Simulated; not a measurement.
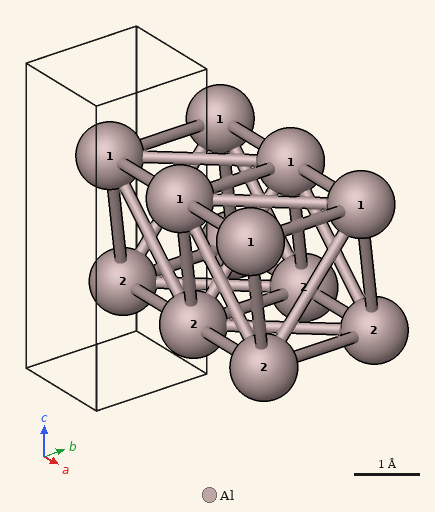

Crystalline Al (set up in P6_3/mmc), before the relaxation. Style: ball-and-stick. Shown: the cell of the calculation, repeated 3 × 2 × 1 with one cell outlined, slightly off an axis.

The calculation used DFT LDA, scalar-relativistic, plane waves, PAW.

The input:
```yaml
crystal:
  lattice:
    - [2.8124553515, 0.0, 0.0]
    - [-1.4062276757, 2.4356577814, 0.0]
    - [0.0, 0.0, 4.86685]
  atoms:
    - { symbol: Al, position: [0.66666667, 0.33333333, 0.75] }
    - { symbol: Al, position: [0.33333333, 0.66666667, 0.25] }
basis:
  ecutwfc: 420
kpoints:
  mp_grid: { grid: [18, 18, 10] }
hamiltonian:
  xc: lda
scf:
  occupations: { method: gaussian, width: 0.1 }
output:
  forces: true
  stress: true
  eigenvalues: true
  write_density: true
  write_potential: true
  elf: true
  volumetric_format: npy
relax:
  adjacent_minimum: "off"
  f_tol: 0.005
  max_steps: 80
  cell: { stress_tol: 0.05 }
```

Command:
```bash
dft run input.yaml --threads 1 --pin off --max-ram 3072MiB --backend cpu --events-out ev --progress --plain --runs-dir out
```

Question: Where does the relaxation end?

Answer: Over 7 accepted moves (9 points after the start) the energy falls by 8.6 meV per atom. All forces vanish by symmetry, so only the cell relaxes. Pressure: −3.03 GPa at the start and 0.00 GPa at the end. The SCF was repeated twice at an unchanged geometry on a basis and grid sized afresh for the cell, which shifted the energy by 0.2 meV per atom at most. No atom moves by more than 0.005 Å relative to the cell. The drawn cell changes as follows: a = b 2.812 → 2.803 Å (−0.4 %), c 4.867 → 4.686 Å (−3.7 %); the volume changes by −4.4 %. Near-neighbour distances that change, for instance: Al1–Al2 2.925 → 2.847 Å, Al1–Al1 2.812 → 2.803 Å. The space group stays P6_3/mmc (No. 194).

Step by step:

```tsv
step	E − E(0), meV/atom	pressure, GPa	volume, Å³/atom	note
0	0.00	-3.03	16.669	
1	-8.43	0.67	15.824	
2	-8.69	0.01	15.948	
3	-8.73	-0.02	15.950	
4	-8.78	0.01	15.942	
5	-8.79	0.03	15.936	
6	-8.80	0.00	15.943	
7	-8.60	-0.03	15.943	same geometry, new basis
8	-8.60	0.00	15.936	
9	-8.60	0.00	15.936	same geometry, new basis
```

After the run, drawn alike:

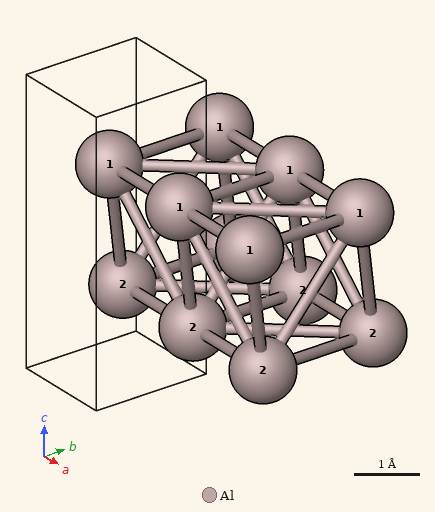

The LDA cell relaxation behind this (2 atoms in its input) needed 16 s (wall time) on one thread of Intel Xeon 6975P-C (Granite Rapids), with a peak memory of 0.38 GiB. The host was shared, so the time is rough. The program was a development build.
